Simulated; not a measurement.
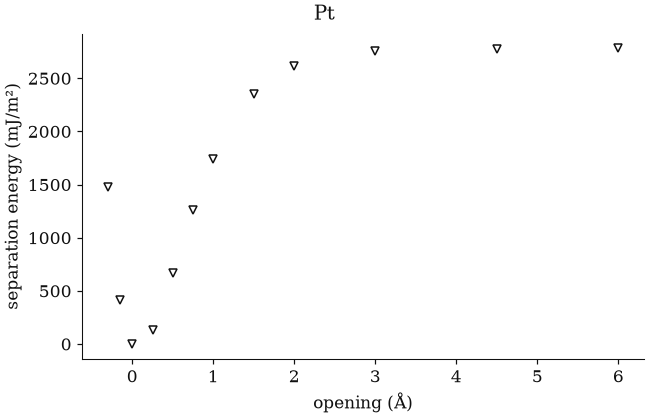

The picture above shows the separation energy against opening for Pt, space group Fm-3m (No. 225).

Starting cell:
```
CELL_PARAMETERS angstrom
1.95790 -1.95790 0.00000
1.95790 0.00000 -1.95790
7.83160 7.83160 7.83160
ATOMIC_POSITIONS crystal
Pt 0.66667 0.66667 0.08332
Pt 0.00000 0.00000 0.91665
Pt 0.33333 0.33333 0.24998
Pt 0.66667 0.66667 0.58332
Pt 0.00000 0.00000 0.41665
Pt 0.33333 0.33333 0.74998
```

Method: rigid opening of a crystal across a plane by lengthening cell vector c along the normal, one cut a cell, unrelaxed, by plane-wave density functional theory with PAW datasets, free energies less that of the undisturbed cell; scalar-relativistic. Level: PBE, no spin polarisation.

wave cutoff 420 eV; k mesh 19×19×4; occupations Gaussian; smearing width 0.15 eV; k shift (0, 0, 0) (mesh steps); start as given; height of the cut 0 (fraction of cell vector c).

From this curve and the settings, what does the calculation give for the traction at the same points?

The traction goes from −100 GPa at opening −0.30 Å to 0 GPa at 6.00 Å, not monotonically, with a high of 24 GPa at 0.50 Å.

```tsv
opening (Å)	traction (GPa)
-0.30	-100
-0.15	-46
0.00	-11
0.25	17
0.50	24
0.75	22
1.00	17
1.50	8
2.00	3
3.00	0
4.50	0
6.00	0
```

Caveats: reference crystal is not relaxed.

Time and hardware: 12 of the runs behind this (PBE single point; inputs of 6 atoms) took 27 to 55 s of wall time each (median 37 s), on 2 threads of Intel Xeon at 2.5 GHz (Skylake/Cascade Lake). Launch command: `dft run input.yaml --threads 2 --pin off --max-ram 5120MiB --backend cpu --events-out ev --progress --plain --runs-dir out`. The hosts were shared, and the program was a development build.
